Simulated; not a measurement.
**Run report: ZnO, geometry relaxation (part 3 of 3)**

ZnO (slab, 8 atoms in the cell); DFT PBEsol, scalar-relativistic, plane waves, PAW, no spin polarisation; cutoff 420 eV, 9×9×1 k-mesh, Gaussian smearing of 0.05 eV. The structure derives from an entry of the Crystallography Open Database. The input holds or restrains some coordinates. It belongs to a series of runs on one base structure; here: clean slab, lower half held.

Output, continued:
```
  k-point 0: bands = ["-20.4725", "-19.6673", "-18.3342", "-16.2616", "-8.7139", "-8.7139", "-8.0365", "-7.8735", "-7.8735", "-7.4895", "-7.2058", "-7.2058", "-6.5218", "-6.5218", "-6.5020", "-6.4366", "-6.4366", "-6.2833", "-5.3914", "-5.3914", "-5.1562", "-5.1562", "-4.7692", "-4.2279", "-4.1738", "-4.1738", "-2.9718", "-2.7160", "-2.7160", "-2.1071", "-2.1071", "-1.3881", "-1.0627", "-1.0627", "-0.3227", "0.5869", "0.5869", "0.9348", "2.2645", "2.8504", "3.7156", "4.6540", "5.2107", "6.8744"]
  k-point 1: bands = ["-20.4112", "-19.6138", "-18.2815", "-16.2108", "-8.7569", "-8.6411", "-8.0802", "-7.8620", "-7.8094", "-7.4826", "-7.2142", "-7.2099", "-6.5547", "-6.5178", "-6.4907", "-6.4198", "-6.3986", "-6.1361", "-5.3922", "-5.3877", "-5.1726", "-5.1048", "-4.7480", "-4.3033", "-4.1778", "-4.0686", "-3.3545", "-2.9100", "-2.8274", "-2.5679", "-2.2685", "-1.6317", "-1.1931", "-0.7213", "-0.1871", "0.1184", "0.4593", "1.2309", "2.5848", "3.2531", "4.0010", "5.0186", "5.4266", "7.0245"]
  k-point 2: bands = ["-20.2524", "-19.4761", "-18.1453", "-16.0799", "-8.8323", "-8.4429", "-8.1440", "-7.8486", "-7.6374", "-7.4781", "-7.2147", "-7.1740", "-6.6182", "-6.5439", "-6.4678", "-6.3128", "-6.2578", "-5.8747", "-5.3869", "-5.3496", "-5.1753", "-4.9694", "-4.7343", "-4.4928", "-4.3002", "-4.1815", "-3.8302", "-3.5066", "-3.4039", "-2.7228", "-2.6822", "-2.3907", "-1.5289", "-0.8412", "-0.1942", "0.1333", "0.3420", "1.8866", "3.3208", "4.0416", "4.8336", "5.6460", "6.0759", "7.3738"]
  k-point 11: bands = ["-19.8551", "-19.1345", "-17.8057", "-15.7560", "-8.1814", "-8.0496", "-7.9670", "-7.4794", "-7.3966", "-7.2469", "-7.2141", "-6.7115", "-6.5557", "-6.4159", "-6.3203", "-6.3132", "-6.1910", "-5.9325", "-5.7046", "-5.6529", "-5.4621", "-5.4014", "-5.0670", "-5.0661", "-4.7574", "-4.4566", "-4.2620", "-4.2257", "-3.7677", "-3.7620", "-3.5890", "-3.5389", "-2.9985", "-1.8247", "-1.6565", "-0.1415", "3.3547", "5.5068", "5.6347", "5.6643", "5.8584", "6.4539", "6.5185", "7.2745"]
--- Relaxed structure (6 steps of the walk, 6 accepted, 0 SCFs on fresh bases) ---
  F+E_penalty+E_count = -15366.40233551 eV   max|allowed force component| = 1.544e-2 eV/Å
  atoms:
    - { symbol: O, position: [0.3333333333333332, 0.6666666666666665, 0.3339523401999999] }
    - { symbol: Zn, position: [0.6666666666666666, 0.33333333333333326, 0.35875469799999987] }
    - { symbol: O, position: [0.6666666666666666, 0.33333333333333326, 0.4363833274999999] }
    - { symbol: Zn, position: [0.3333333333333332, 0.6666666666666665, 0.4611856851999999] }
    - { symbol: O, position: [0.3333333333333332, 0.6666666666666665, 0.5426577481740447] }
    - { symbol: Zn, position: [0.6666666666666666, 0.33333333333333326, 0.5611316756460923] }
    - { symbol: O, position: [0.6666666666666666, 0.33333333333333326, 0.6456589920032473] }
    - { symbol: Zn, position: [0.3333333333333332, 0.6666666666666665, 0.6587852764301807] }
```

Trajectory as extended XYZ (Å, eV, eV/Å), 6 frames, from step=1 to step=6:
```
8
Lattice="3.2300 0.0000 0.0000 -1.6150 2.7973 0.0000 0.0000 0.0000 25.4527" Properties=species:S:1:pos:R:3:forces:R:3 step=1 energy=-15366.24984
O     0.0000    1.8649    8.5000    0.0000   0.0000   1.2369
Zn    1.6150    0.9324    9.1313    0.0000   0.0000  -1.5638
O     1.6150    0.9324   11.1071    0.0000   0.0000   0.7465
Zn    0.0000    1.8649   11.7384    0.0000   0.0000  -0.7228
O     0.0000    1.8649   13.7143    0.0000   0.0000   0.6659
Zn    1.6150    0.9324   14.3456    0.0000   0.0000  -0.8105
O     1.6150    0.9324   16.3214    0.0000   0.0000   1.0665
Zn    0.0000    1.8649   16.9527    0.0000   0.0000  -0.6200
8
Lattice="3.2300 0.0000 0.0000 -1.6150 2.7973 0.0000 0.0000 0.0000 25.4527" Properties=species:S:1:pos:R:3:forces:R:3 step=2 energy=-15366.29725
O     0.0000    1.8649    8.5000    0.0000   0.0000   1.2647
Zn    1.6150    0.9324    9.1313    0.0000   0.0000  -1.6329
O     1.6150    0.9324   11.1071    0.0000   0.0000   0.8590
Zn    0.0000    1.8649   11.7384    0.0000   0.0000  -0.7452
O     0.0000    1.8649   13.7280    0.0000   0.0000   0.5430
Zn    1.6150    0.9324   14.3326    0.0000   0.0000  -0.6792
O     1.6150    0.9324   16.3288    0.0000   0.0000   0.8601
Zn    0.0000    1.8649   16.9114    0.0000   0.0000  -0.4694
8
Lattice="3.2300 0.0000 0.0000 -1.6150 2.7973 0.0000 0.0000 0.0000 25.4527" Properties=species:S:1:pos:R:3:forces:R:3 step=3 energy=-15366.38464
O     0.0000    1.8649    8.5000    0.0000   0.0000   1.4079
Zn    1.6150    0.9324    9.1313    0.0000   0.0000  -1.9355
O     1.6150    0.9324   11.1071    0.0000   0.0000   1.2919
Zn    0.0000    1.8649   11.7384    0.0000   0.0000  -0.7161
O     0.0000    1.8649   13.8070    0.0000   0.0000   0.0953
Zn    1.6150    0.9324   14.3133    0.0000   0.0000   0.0563
O     1.6150    0.9324   16.4751    0.0000   0.0000   0.0726
Zn    0.0000    1.8649   16.9138    0.0000   0.0000  -0.2726
8
Lattice="3.2300 0.0000 0.0000 -1.6150 2.7973 0.0000 0.0000 0.0000 25.4527" Properties=species:S:1:pos:R:3:forces:R:3 step=4 energy=-15366.39999
O     0.0000    1.8649    8.5000    0.0000   0.0000   1.4459
Zn    1.6150    0.9324    9.1313    0.0000   0.0000  -2.0027
O     1.6150    0.9324   11.1071    0.0000   0.0000   1.3693
Zn    0.0000    1.8649   11.7384    0.0000   0.0000  -0.7922
O     0.0000    1.8649   13.8138    0.0000   0.0000  -0.0067
Zn    1.6150    0.9324   14.2857    0.0000   0.0000   0.0665
O     1.6150    0.9324   16.4446    0.0000   0.0000   0.0219
Zn    0.0000    1.8649   16.8162    0.0000   0.0000  -0.1018
8
Lattice="3.2300 0.0000 0.0000 -1.6150 2.7973 0.0000 0.0000 0.0000 25.4527" Properties=species:S:1:pos:R:3:forces:R:3 step=5 energy=-15366.40234
O     0.0000    1.8649    8.5000    0.0000   0.0000   1.4571
Zn    1.6150    0.9324    9.1313    0.0000   0.0000  -2.0216
O     1.6150    0.9324   11.1071    0.0000   0.0000   1.3894
Zn    0.0000    1.8649   11.7384    0.0000   0.0000  -0.8318
O     0.0000    1.8649   13.8121    0.0000   0.0000   0.0153
Zn    1.6150    0.9324   14.2823    0.0000   0.0000  -0.0031
O     1.6150    0.9324   16.4338    0.0000   0.0000   0.0016
Zn    0.0000    1.8649   16.7679    0.0000   0.0000  -0.0068
8
Lattice="3.2300 0.0000 0.0000 -1.6150 2.7973 0.0000 0.0000 0.0000 25.4527" Properties=species:S:1:pos:R:3:forces:R:3 step=6 energy=-15366.40234
O     0.0000    1.8649    8.5000    0.0000   0.0000   1.4569
Zn    1.6150    0.9324    9.1313    0.0000   0.0000  -2.0216
O     1.6150    0.9324   11.1071    0.0000   0.0000   1.3894
Zn    0.0000    1.8649   11.7384    0.0000   0.0000  -0.8319
O     0.0000    1.8649   13.8121    0.0000   0.0000   0.0154
Zn    1.6150    0.9324   14.2823    0.0000   0.0000  -0.0031
O     1.6150    0.9324   16.4338    0.0000   0.0000   0.0015
Zn    0.0000    1.8649   16.7679    0.0000   0.0000  -0.0066
```

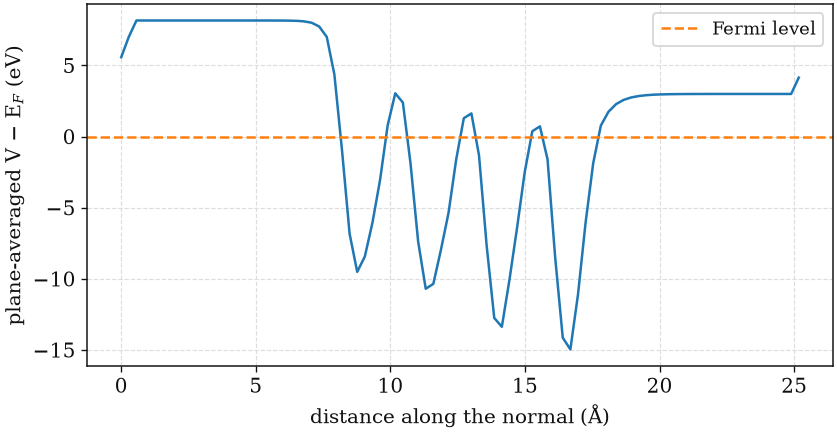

Fig. 1: Plane average of the electrostatic potential energy of an electron across the cell, from the Fermi level. The vacuum level lies 3.00 eV above the Fermi level on the upper side and 8.16 eV on the lower.

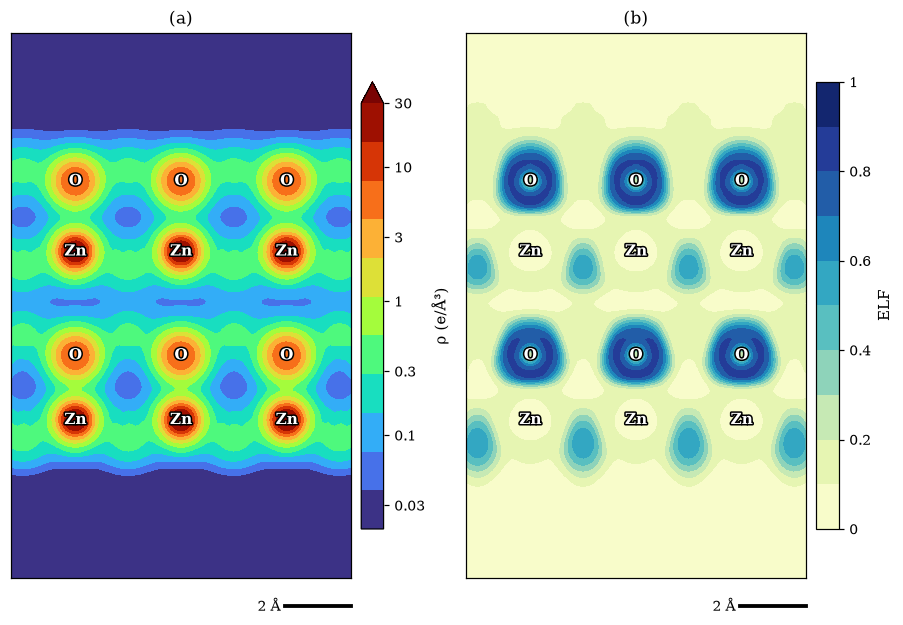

Fig. 2: (a) valence pseudo-density; (b) ELF on the (010) plane of the calculation cell, a cut from vacuum to vacuum. Atoms in the plane: Zn and O. Zn–O (1.98 Å): the density is about 0.61 e/Å³ at the midpoint; the ELF is about 0.25 at the midpoint (a polar contact without a shared pair, in a metal). Zn–O (2.15 Å): ρ at the midpoint is about 0.41 e/Å³; the ELF is about 0.15 at the midpoint (no shared pair; the contact is polar). The density dies away to nearly zero in the vacuum. The plotted fields are those of the smooth pseudo-waves, so they aren't physical inside the PAW spheres.

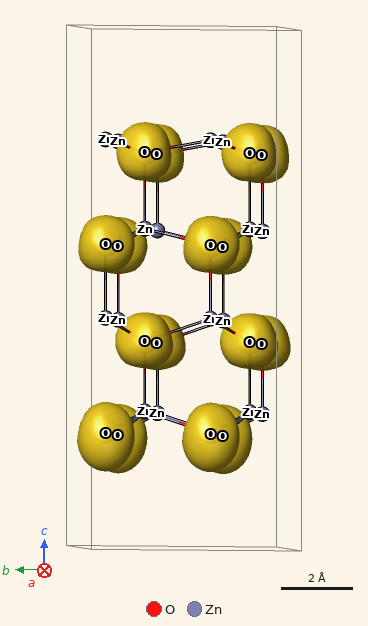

Fig. 3: Isosurface of the ELF at 0.7 (yellow), seen at an oblique angle. Only the valence region is drawn (cores and ρ < 0.01 e/Å³ removed). Sticks mark near contacts. Counts are for one cell; the picture repeats the cell along the surface. Along the contacts the grid gives the following. Zn–O (1.89 Å): the ELF is about 0.30 at the midpoint; no shared pair; the contact is polar. Zn–O (1.97 Å): the ELF is about 0.25 at the midpoint; a polar contact without a shared pair, in a metal.

The run was set up as follows.

Input file:
```yaml
crystal:
  lattice:
    - [3.2300235058, 0.0, 0.0]
    - [-1.6150117529, 2.7972824109, 0.0]
    - [0.0, 0.0, 25.4527337477]
  atoms:
    - { symbol: O, position: [0.3333333333, 0.6666666667, 0.3339523402] }
    - { symbol: Zn, position: [0.6666666667, 0.3333333333, 0.358754698] }
    - { symbol: O, position: [0.6666666667, 0.3333333333, 0.4363833275] }
    - { symbol: Zn, position: [0.3333333333, 0.6666666667, 0.4611856852] }
    - { symbol: O, position: [0.3333333333, 0.6666666667, 0.5388143148] }
    - { symbol: Zn, position: [0.6666666667, 0.3333333333, 0.5636166725] }
    - { symbol: O, position: [0.6666666667, 0.3333333333, 0.641245302] }
    - { symbol: Zn, position: [0.3333333333, 0.6666666667, 0.6660476598] }
basis:
  ecutwfc: 420
kpoints:
  mp_grid: { grid: [9, 9, 1] }
hamiltonian:
  xc: pbesol
scf:
  occupations: { method: gaussian, width: 0.05 }
output:
  forces: true
  eigenvalues: true
  write_density: true
  write_potential: true
  elf: true
  volumetric_format: npy
relax:
  adjacent_minimum: "off"
  f_tol: 0.03
  max_steps: 70
  constraints: [{ sites: [0, 1, 2, 3] }]
efield:
  axis: 3
  dipole_correction: true
  ramp_width: 0.04
```

Launched with:
```bash
dft run input.yaml --threads 2 --pin off --max-ram 5120MiB --backend cpu --events-out ev --progress --plain --runs-dir out
```

Results in brief:

```json
{"quantity": "outcome", "value": "converged under the restraints of the input"}
{"quantity": "electrons treated", "value": "72"}
{"quantity": "free energy", "value": "−15366.4023 eV"}
{"quantity": "work function, top face", "value": "3.00 eV"}
{"quantity": "work function, bottom face", "value": "8.16 eV"}
{"quantity": "Fermi energy", "value": "0.184 eV"}
{"quantity": "gap on the k-point mesh", "value": "none (metallic)"}
{"quantity": "final volume", "value": "229.97 Å³"}
{"quantity": "work function (upper face)", "value": "3.00 eV"}
{"quantity": "largest force (length of the vector) at the end, held atoms and coordinates included", "value": "2.022 eV/Å"}
{"quantity": "hardware", "value": "2 threads of AMD EPYC (Zen 5), 32 GiB of memory available, shared host"}
{"quantity": "wall time", "value": "15 s (CPU time 29 s)"}
{"quantity": "peak memory", "value": "0.57 GiB"}
```

Remarks:

The program warns: the exchange-correlation potential is rough where the density is thin.
